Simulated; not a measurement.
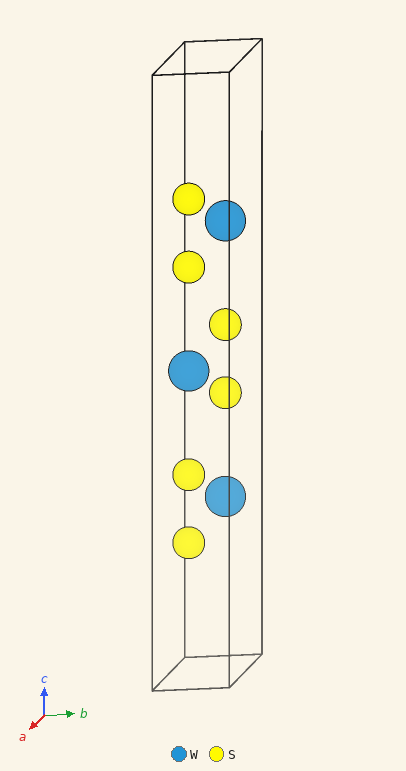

Spheres-only drawing of the structure, looking from a general direction. Atoms at the boundary of the simulation cell (the box) are drawn once for each face, edge or corner they touch. Cell: a = 3.146 Å, b = 3.146 Å, c = 28.351 Å, α = 90.00°, β = 90.00°, γ = 120.00°.

Caption:

- The compound is WS₂.
- Atoms per cell: 9 (3 W, 6 S).
- The neighbours of W are six S in a trigonal prismatic arrangement at about 2.4 Å. The coordination shell of S holds three W in a trigonal pyramidal arrangement at about 2.4 Å. Some metal-metal contacts may not be counted.

The structure was taken from a structure listed in the Materials Project. Earlier steps of the study, as a rule a relaxation of our own, may have changed the cell and positions, so they can lie some per cent off the listed ones. A calculation with the program used it as input.

Timing: a run of the calculation behind this (9 atoms in its input, 3 SCF iterations) needed 20 s (wall time) on 2 threads of Arm Neoverse V2, with a peak memory of 0.52 GiB. The host was shared, so the time is rough. The program was a development build.
